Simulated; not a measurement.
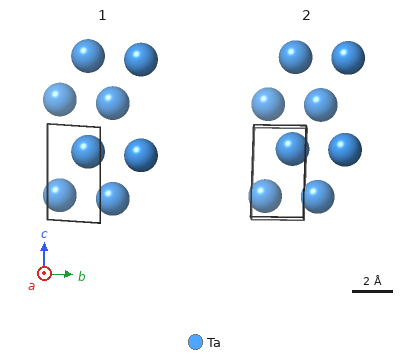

Two geometries of a crystal of Ta (set up in C2/m) (coarse preliminary run), drawn at one scale. One is the start of a relaxation, the other its converged end. A spheres-only model of the cell of the calculation, repeated 1 × 2 × 2 with one cell outlined, seen along the a axis.

Method: DFT PBE, scalar-relativistic, plane waves, PAW. Set-up: plane-wave cutoff 420 eV; k-point mesh 8 × 8 × 4; occupations gaussian; smearing width 0.1 eV; no spin polarisation; cell and atoms relaxed; force threshold 0.0325 eV/Å; at most 70 steps.

> Which of the two is the end point?

Structure 2 is the relaxed one. Case: 2 of 2 H taken out, relaxed. After 4 accepted moves (5 points after the start) the energy has fallen by 0.225 eV per cell of the calculation. Largest force component: 0.59 eV/Å at the start, 0.01 eV/Å at the end. Pressure: −7.65 GPa at the start and 0.07 GPa at the end. The SCF was repeated once at an unchanged geometry on a basis and grid sized afresh for the cell, which shifted the energy by 0.2 meV per cell of the calculation at most. The largest moves relative to the cell, 0.098 Å, are those of Ta atoms. The drawn cell changes as follows: a = b 2.928 → 2.876 Å (−1.8 %), c 4.906 → 4.693 Å (−4.3 %), α 95.7° → 90.0°, β 95.7° → 90.0°, γ 67.6° → 69.8°; the volume changes by −5.6 %. Some distances before and after: Ta–Ta 3.870 → 3.325 Å, Ta–Ta 3.069 → 2.864 Å, Ta–Ta 3.444 → 3.327 Å, Ta–Ta 3.226 → 3.326 Å. Within 0.06 Å the space group is C2/m at the start and Im-3m at the end; at a tighter tolerance it can be lower. The run took 6.1 s on 2 threads of Intel(R) Xeon(R) Platinum 8488C (Sapphire Rapids), on a shared host, peak memory 0.4 GiB.
